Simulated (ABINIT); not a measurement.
**Geometry relaxation of TiNi (part 1 of 3)**

TiNi (Pm-3m, 2 atoms in the cell), computed with Kohn-Sham DFT of a periodic cell, PBEsol, JTH PAW PBE v2.0, spin-polarised (ABINIT 10.8.3).

The structure derives from a Materials Project entry.

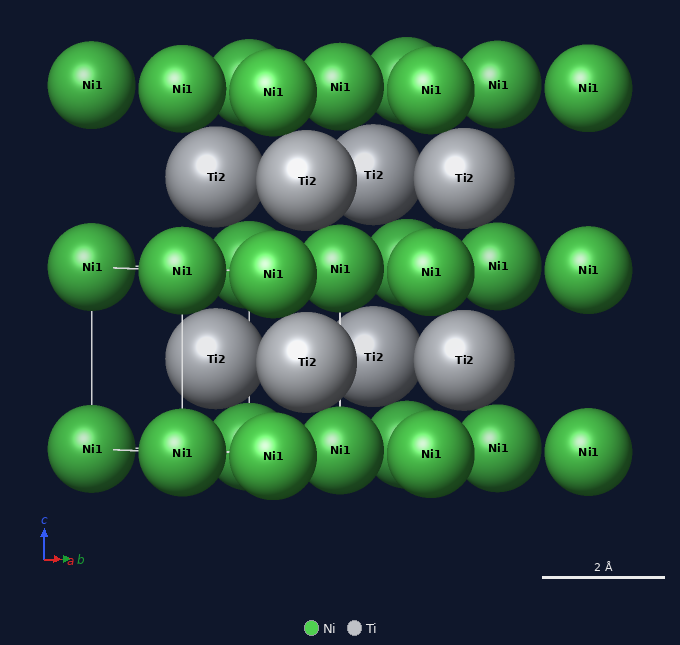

Fig. 1: The structure as given in the input (spheres-only view of the cell of the calculation, repeated 2 × 2 × 2, seen at an oblique angle; atoms are numbered from 1 in the order of the input). An atom can appear more than once, as a periodic image.

### Input
```
# Pseudopotentials
pp_dirpath "./"
pseudos "Ni.GGA_PBE-JTH.xml, Ti.GGA_PBE-JTH.xml"

# Structure
acell 2.98806613 2.98806613 2.98806613 Angstrom
rprim
     1.0000000000     0.0000000000     0.0000000000
     0.0000000000     1.0000000000     0.0000000000
     0.0000000000     0.0000000000     1.0000000000
ntypat 2
znucl 28 22
natom 2
typat 1 2
chkprim 0
chksymtnons 0
tolsym 1.0e-6
xred
            0.0            0.0            0.0
            1/2            1/2            1/2

# Plane-wave basis
ecut 41.0
pawecutdg 63.0
pawxcdev 0
ecutsm 0.5

# k points
kptopt 1
ngkpt 7 7 7
nshiftk 1
shiftk 0.0 0.0 0.0

# Exchange and correlation
ixc -116133

# Bands and occupations
nband 20
occopt 3
tsmear 0.00183747

# Spin
nsppol 2
spinat
     0.0000000000     0.0000000000     1.0000000000
     0.0000000000     0.0000000000     1.0000000000

# SCF cycle
nstep 80
tolvrs 1.0e-10

# Output
iomode 3
prteig 0
prtebands 0
prtwf 0
prtden 0

# Relaxation
ionmov 2
optcell 2
ntime 50
tolmxf 2.0e-5
dilatmx 1.08
```

Run on 1 thread of Arm Neoverse V2, 24 GiB of memory available, shared host.

Command:
```bash
abinit run.abi > log 2>&1
```

### What the program printed
```
.Version 10.8.3 of ABINIT
 Symmetries : space group Pm -3 m (#221); Bravais cP (primitive cubic)
================================================================================
 Values of the parameters that define the memory need of the present run
     intxc =       0    ionmov =       2      iscf =      17    lmnmax =      18
     lnmax =       6     mgfft =      36  mpssoang =       3    mqgrid =    3001
     natom =       2  nloc_mem =       2    nspden =       2   nspinor =       1
    nsppol =       2      nsym =      48    n1xccc =       1    ntypat =       2
    occopt =       3   xclevel =       2
       mpw =        2860          nfft =       46656          nkpt =          20
 PAW method is used; the additional fine FFT grid is defined by:
   mgfftf=        45    nfftf =     91125
================================================================================
================================================================================

--------------------------------------------------------------------------------
------------- Echo of variables that govern the present computation ------------
--------------------------------------------------------------------------------
 -outvars: echo values of preprocessed input variables --------
            acell      5.6466266318E+00  5.6466266318E+00  5.6466266318E+00 Bohr
              amu      5.86900000E+01  4.78800000E+01
          chkprim           0
      chksymtnons           0
          dilatmx      1.08000000E+00
             ecut      4.10000000E+01 Hartree
           ecutsm      5.00000000E-01 Hartree
           ionmov           2
              ixc     -116133
         kptrlatt        7    0    0      0    7    0      0    0    7
          kptrlen      3.95263864E+01
            natom           2
            nband          20
            ngfft          36      36      36
          ngfftdg          45      45      45
             nkpt          20
           nspden           2
           nsppol           2
            nstep          80
             nsym          48
            ntime          50
           ntypat           2
           occopt           3
          optcell           2
        pawecutdg      6.30000000E+01 Hartree
         pawxcdev           0
           prtden           0
        prtebands           0
           prteig           0
            prtwf           0
          spgroup         221
           spinat      0.0000000000E+00  0.0000000000E+00  1.0000000000E+00
                       0.0000000000E+00  0.0000000000E+00  1.0000000000E+00
           tolmxf      2.00000000E-05
           tolsym      1.00000000E-06
           tolvrs      1.00000000E-10
           tsmear      1.83747000E-03 Hartree
            typat      1  2
           useylm           1
           xangst      0.0000000000E+00  0.0000000000E+00  0.0000000000E+00
                       1.4940330650E+00  1.4940330650E+00  1.4940330650E+00
            xcart      0.0000000000E+00  0.0000000000E+00  0.0000000000E+00
                       2.8233133159E+00  2.8233133159E+00  2.8233133159E+00
             xred      0.0000000000E+00  0.0000000000E+00  0.0000000000E+00
                       5.0000000000E-01  5.0000000000E-01  5.0000000000E-01
            znucl       28.00000   22.00000

================================================================================

 chkinp: Checking input parameters for consistency.

================================================================================
== DATASET  1 ==================================================================

--- !DatasetInfo
iteration_state: {dtset: 1, }
dimensions: {natom: 2, nkpt: 20, mband: 20, nsppol: 2, nspinor: 1, nspden: 2, mpw: 2860, }
cutoff_energies: {ecut:  41.0, pawecutdg:  63.0, }
electrons: {nelect:   3.00000000E+01, charge:   0.00000000E+00, occopt:   3.00000000E+00, tsmear:   1.83747000E-03, }
meta: {optdriver: 0, ionmov: 2, optcell: 2, iscf: 17, paral_kgb: 0, }
...

 Real(R)+Recip(G) space primitive vectors, cartesian coordinates (Bohr,Bohr^-1):
 R(1)=  5.6466266  0.0000000  0.0000000  G(1)=  0.1770969  0.0000000  0.0000000
 R(2)=  0.0000000  5.6466266  0.0000000  G(2)=  0.0000000  0.1770969  0.0000000
 R(3)=  0.0000000  0.0000000  5.6466266  G(3)=  0.0000000  0.0000000  0.1770969
 Unit cell volume ucvol=  1.8003926E+02 bohr^3
 Angles (23,13,12)=  9.00000000E+01  9.00000000E+01  9.00000000E+01 degrees

 Coarse grid specifications (used for wave-functions):

 getcut: wavevector=  0.0000  0.0000  0.0000  ngfft=  36  36  36
         ecut(hartree)=     47.822   => boxcut(ratio)=   2.04801

 Fine grid specifications (used for densities):

 getcut: wavevector=  0.0000  0.0000  0.0000  ngfft=  45  45  45
         ecut(hartree)=     73.483   => boxcut(ratio)=   2.01932

--- Pseudopotential description ------------------------------------------------
- pspini: atom type   1  psp file is ./Ni.GGA_PBE-JTH.xml
 Pseudopotential format is: paw10
 basis_size (lnmax)=  6 (lmn_size= 18), orbitals=   0   0   1   1   2   2
 Spheres core radius: rc_sph= 1.81432190
 Shapefunction is SIN type: shapef(r)=[sin(pi*r/rshp)/(pi*r/rshp)]**2
 Radius for shape functions =  1.60094920
 Compensation charge density is not taken into account in XC energy/potential

- pspini: atom type   2  psp file is ./Ti.GGA_PBE-JTH.xml
 Pseudopotential format is: paw10
 basis_size (lnmax)=  6 (lmn_size= 18), orbitals=   0   0   1   1   2   2
 Spheres core radius: rc_sph= 2.30802695
 Shapefunction is BESSEL type: shapef(r,l)=aa(1,l)*jl(q(1,l)*r)+aa(2,l)*jl(q(2,l)*r)
 Radius for shape functions =  2.01037111
 Compensation charge density is not taken into account in XC energy/potential

   1.42463345E+03                                ecore*ucvol(ha*bohr**3)
--------------------------------------------------------------------------------

================================================================================

=== [ionmov= 2] Broyden-Fletcher-Goldfarb-Shanno method (forces)
================================================================================

--- Iteration: ( 1/50) Internal Cycle: (1/1)
--------------------------------------------------------------------------------

---SELF-CONSISTENT-FIELD CONVERGENCE--------------------------------------------

--- !BeginCycle
iteration_state: {dtset: 1, itime: 1, icycle: 1, }
solver: {iscf: 17, nstep: 80, nline: 4, wfoptalg: 10, }
tolerances: {tolvrs: 1.00E-10, }
...

     iter   Etot(hartree)      deltaE(h)  residm     nres2   difmagsph maxmagsph
 ETOT  1  -222.00276891408    -2.220E+02 2.028E+01 1.003E+03 1.801E-01 1.801E-01
 ETOT  2  -234.93087945534    -1.293E+01 1.607E+00 2.786E+03 2.095E-01 3.307E-02
 ETOT  3  -230.79761963790     4.133E+00 8.344E-01 8.951E+02 3.596E-02 2.531E-02
 ETOT  4  -229.73801793986     1.060E+00 1.047E+00 2.966E+02 1.966E-02 4.498E-02
 ETOT  5  -229.91127314391    -1.733E-01 2.283E+00 2.614E+03 1.137E-01 1.263E-01
 ETOT  6  -229.40819117791     5.031E-01 2.202E-01 1.189E+02 1.143E-01 6.118E-02
 ETOT  7  -229.42833459179    -2.014E-02 1.173E-01 6.767E+01 4.866E-02 3.086E-02
 ETOT  8  -229.42051574422     7.819E-03 4.752E-02 4.470E+01 1.840E-02 1.246E-02
 ETOT  9  -229.39693465536     2.358E-02 4.626E-03 1.544E+01 7.998E-04 1.240E-02
 ETOT 10  -229.38945108070     7.484E-03 1.415E-02 2.806E+00 3.926E-03 1.511E-02
 ETOT 11  -229.38969184277    -2.408E-04 2.232E-02 1.215E+00 4.954E-03 1.209E-02
 ETOT 12  -229.38953199955     1.598E-04 2.459E-02 3.504E-01 3.891E-03 1.007E-02
 ETOT 13  -229.38928913014     2.429E-04 8.458E-03 3.894E-03 2.717E-03 8.021E-03
 ETOT 14  -229.38930283338    -1.370E-05 7.826E-03 1.382E-02 1.661E-03 6.751E-03
 ETOT 15  -229.38929631752     6.516E-06 1.387E-03 3.411E-04 9.705E-04 5.780E-03
 ETOT 16  -229.38929682413    -5.066E-07 4.405E-04 1.820E-04 2.063E-03 3.717E-03
 ETOT 17  -229.38929686334    -3.920E-08 8.250E-05 7.883E-05 1.049E-03 2.668E-03
 ETOT 18  -229.38929687670    -1.336E-08 2.132E-05 1.453E-05 1.304E-03 1.364E-03
 ETOT 19  -229.38929688551    -8.812E-09 3.044E-06 4.168E-06 1.359E-03 1.515E-04
 ETOT 20  -229.38929688637    -8.569E-10 1.240E-06 1.581E-06 9.541E-05 9.990E-05
 ETOT 21  -229.38929688646    -9.163E-11 1.256E-07 1.755E-06 4.130E-05 1.105E-04
 ETOT 22  -229.38929688607     3.866E-10 8.369E-08 1.810E-07 1.006E-04 1.263E-05
 ETOT 23  -229.38929688603     3.922E-11 1.425E-08 4.161E-10 9.366E-06 8.402E-06
 ETOT 24  -229.38929688604    -7.333E-12 6.070E-09 5.940E-10 5.364E-06 3.038E-06
 ETOT 25  -229.38929688604     2.473E-12 8.542E-10 6.517E-11 2.476E-06 5.625E-07

 At SCF step   25       nres2   =  6.52E-11 < tolvrs=  1.00E-10 =>converged.

 Cartesian components of stress tensor (hartree/bohr^3)
  sigma(1 1)=  8.79130486E-05  sigma(3 2)=  0.00000000E+00
  sigma(2 2)=  8.79130486E-05  sigma(3 1)=  0.00000000E+00
  sigma(3 3)=  8.79130486E-05  sigma(2 1)=  0.00000000E+00

--- !ResultsGS
iteration_state: {dtset: 1, itime: 1, icycle: 1, }
comment   : Summary of ground state results
lattice_vectors:
- [  5.6466266,   0.0000000,   0.0000000, ]
- [  0.0000000,   5.6466266,   0.0000000, ]
- [  0.0000000,   0.0000000,   5.6466266, ]
lattice_lengths: [   5.64663,    5.64663,    5.64663, ]
lattice_angles: [ 90.000,  90.000,  90.000, ] # degrees, (23, 13, 12)
lattice_volume:   1.8003926E+02
convergence: {deltae:  2.473E-12, res2:  6.517E-11, residm:  8.542E-10, diffor: null, }
etotal    :  -2.29389297E+02
entropy   :   0.00000000E+00
fermie    :   3.65810676E-01
cartesian_stress_tensor: # hartree/bohr^3
- [  8.79130486E-05,   0.00000000E+00,   0.00000000E+00, ]
- [  0.00000000E+00,   8.79130486E-05,   0.00000000E+00, ]
- [  0.00000000E+00,   0.00000000E+00,   8.79130486E-05, ]
pressure_GPa:  -2.5865E+00
xred      :
- [  0.0000E+00,   0.0000E+00,   0.0000E+00, Ni]
- [  5.0000E-01,   5.0000E-01,   5.0000E-01, Ti]
cartesian_forces: # hartree/bohr
- [ -0.00000000E+00,  -0.00000000E+00,  -0.00000000E+00, ]
- [ -0.00000000E+00,  -0.00000000E+00,  -0.00000000E+00, ]
force_length_stats: {min:   0.00000000E+00, max:   0.00000000E+00, mean:   0.00000000E+00, }
...

 Integrated electronic and magnetization densities in atomic spheres:
 ------------------------------------------------------------------------------------------------------------
 Radius=ratsph(iatom), smearing ratsm=  0.0000. Diff(up-dn)=approximate z local magnetic moment.
    Atom    Radius    up_density   dn_density  Total(up+dn)  Diff(up-dn)
    1 Ni   1.81432     7.940435     7.940435     15.880870     0.000000
    2 Ti   2.30803     5.089897     5.089898     10.179795    -0.000001
 ------------------------------------------------------------------------------------------------------------
  Sum:                13.030332    13.030332     26.060664    -0.000000
 Total magnetization (from the atomic spheres):               -0.000000
 Total magnetization (exact up - dn):                         -0.000000

---OUTPUT-----------------------------------------------------------------------

 Cartesian coordinates (xcart) [bohr]
  0.00000000000000E+00  0.00000000000000E+00  0.00000000000000E+00
  2.82331331590058E+00  2.82331331590058E+00  2.82331331590058E+00
 Reduced coordinates (xred)
  0.00000000000000E+00  0.00000000000000E+00  0.00000000000000E+00
  5.00000000000000E-01  5.00000000000000E-01  5.00000000000000E-01
 Cartesian forces (fcart) [Ha/bohr]; max,rms= 0.00000E+00 0.00000E+00 (free atoms)
 -0.00000000000000E+00 -0.00000000000000E+00 -0.00000000000000E+00
 -0.00000000000000E+00 -0.00000000000000E+00 -0.00000000000000E+00
 Gradient of E wrt nuclear positions in reduced coordinates (gred)
  0.00000000000000E+00  0.00000000000000E+00  0.00000000000000E+00
  0.00000000000000E+00  0.00000000000000E+00  0.00000000000000E+00
 Scale of Primitive Cell (acell) [bohr]
  5.64662663180116E+00  5.64662663180116E+00  5.64662663180116E+00
 Real space primitive translations (rprimd) [bohr]
  5.64662663180116E+00  0.00000000000000E+00  0.00000000000000E+00
  0.00000000000000E+00  5.64662663180116E+00  0.00000000000000E+00
  0.00000000000000E+00  0.00000000000000E+00  5.64662663180116E+00
 Unitary Cell Volume (ucvol) [Bohr^3]=  1.80039258807070E+02
 Angles (23,13,12)= [degrees]
  9.00000000000000E+01  9.00000000000000E+01  9.00000000000000E+01
 Lengths [Bohr]
  5.64662663180116E+00  5.64662663180116E+00  5.64662663180116E+00
 Stress tensor in cartesian coordinates (strten) [Ha/bohr^3]
  8.79130486220250E-05  0.00000000000000E+00  0.00000000000000E+00
  0.00000000000000E+00  8.79130486220250E-05  0.00000000000000E+00
  0.00000000000000E+00  0.00000000000000E+00  8.79130486220181E-05
 Total energy (etotal) [Ha]= -2.29389296886038E+02

--- Iteration: ( 2/50) Internal Cycle: (1/1)
--------------------------------------------------------------------------------

---SELF-CONSISTENT-FIELD CONVERGENCE--------------------------------------------

--- !BeginCycle
iteration_state: {dtset: 1, itime: 2, icycle: 1, }
solver: {iscf: 17, nstep: 80, nline: 4, wfoptalg: 10, }
tolerances: {tolvrs: 1.00E-10, }
...

     iter   Etot(hartree)      deltaE(h)  residm     nres2   difmagsph maxmagsph
 ETOT  1  -229.39847941973    -2.294E+02 4.926E-03 1.897E+01 9.264E-07 9.264E-07
 ETOT  2  -229.72001223903    -3.215E-01 3.022E-03 1.417E+03 9.659E-06 8.732E-06
 ETOT  3  -229.37146072467     3.486E-01 1.140E-01 3.311E+00 4.246E-05 4.640E-05
 ETOT  4  -229.39046608286    -1.901E-02 7.698E-03 2.603E+00 3.901E-05 7.384E-06
 ETOT  5  -229.38972413040     7.420E-04 2.171E-04 7.627E-01 1.983E-06 6.790E-06
 ETOT  6  -229.38936795654     3.562E-04 8.378E-05 1.348E-03 6.865E-06 1.620E-06
 ETOT  7  -229.38939676224    -2.881E-05 6.028E-06 1.345E-02 2.278E-06 2.203E-06
 ETOT  8  -229.38939040116     6.361E-06 1.330E-06 1.196E-03 7.054E-07 1.498E-06
 ETOT  9  -229.38938994371     4.575E-07 6.309E-07 6.384E-04 1.071E-06 1.312E-06
 ETOT 10  -229.38938975554     1.882E-07 4.159E-08 1.231E-04 4.281E-07 1.160E-06
 ETOT 11  -229.38938971117     4.438E-08 1.293E-08 7.420E-07 4.048E-07 7.551E-07
 ETOT 12  -229.38938971272    -1.558E-09 5.455E-10 3.156E-07 3.260E-07 4.291E-07
 ETOT 13  -229.38938971249     2.365E-10 6.670E-11 1.245E-08 1.317E-07 2.974E-07
 ETOT 14  -229.38938971249     7.390E-13 2.269E-11 2.880E-09 1.197E-07 1.777E-07
 ETOT 15  -229.38938971249    -1.137E-12 2.351E-12 1.221E-10 4.389E-08 1.338E-07
 ETOT 16  -229.38938971249     1.279E-12 1.259E-12 7.849E-12 4.812E-08 1.159E-07

 At SCF step   16       nres2   =  7.85E-12 < tolvrs=  1.00E-10 =>converged.

 Cartesian components of stress tensor (hartree/bohr^3)
  sigma(1 1)=  4.28370210E-05  sigma(3 2)=  0.00000000E+00
  sigma(2 2)=  4.28370210E-05  sigma(3 1)=  0.00000000E+00
  sigma(3 3)=  4.28370210E-05  sigma(2 1)=  0.00000000E+00

--- !ResultsGS
iteration_state: {dtset: 1, itime: 2, icycle: 1, }
comment   : Summary of ground state results
lattice_vectors:
- [  5.6317343,   0.0000000,   0.0000000, ]
- [  0.0000000,   5.6317343,   0.0000000, ]
- [  0.0000000,   0.0000000,   5.6317343, ]
lattice_lengths: [   5.63173,    5.63173,    5.63173, ]
lattice_angles: [ 90.000,  90.000,  90.000, ] # degrees, (23, 13, 12)
lattice_volume:   1.7861851E+02
convergence: {deltae:  1.279E-12, res2:  7.849E-12, residm:  1.259E-12, diffor: null, }
etotal    :  -2.29389390E+02
entropy   :   0.00000000E+00
fermie    :   3.69683338E-01
cartesian_stress_tensor: # hartree/bohr^3
- [  4.28370210E-05,   0.00000000E+00,   0.00000000E+00, ]
- [  0.00000000E+00,   4.28370210E-05,   0.00000000E+00, ]
- [  0.00000000E+00,   0.00000000E+00,   4.28370210E-05, ]
pressure_GPa:  -1.2603E+00
xred      :
- [  0.0000E+00,   0.0000E+00,   0.0000E+00, Ni]
- [  5.0000E-01,   5.0000E-01,   5.0000E-01, Ti]
cartesian_forces: # hartree/bohr
- [ -0.00000000E+00,  -0.00000000E+00,  -0.00000000E+00, ]
- [ -0.00000000E+00,  -0.00000000E+00,  -0.00000000E+00, ]
force_length_stats: {min:   0.00000000E+00, max:   0.00000000E+00, mean:   0.00000000E+00, }
...

 Integrated electronic and magnetization densities in atomic spheres:
```
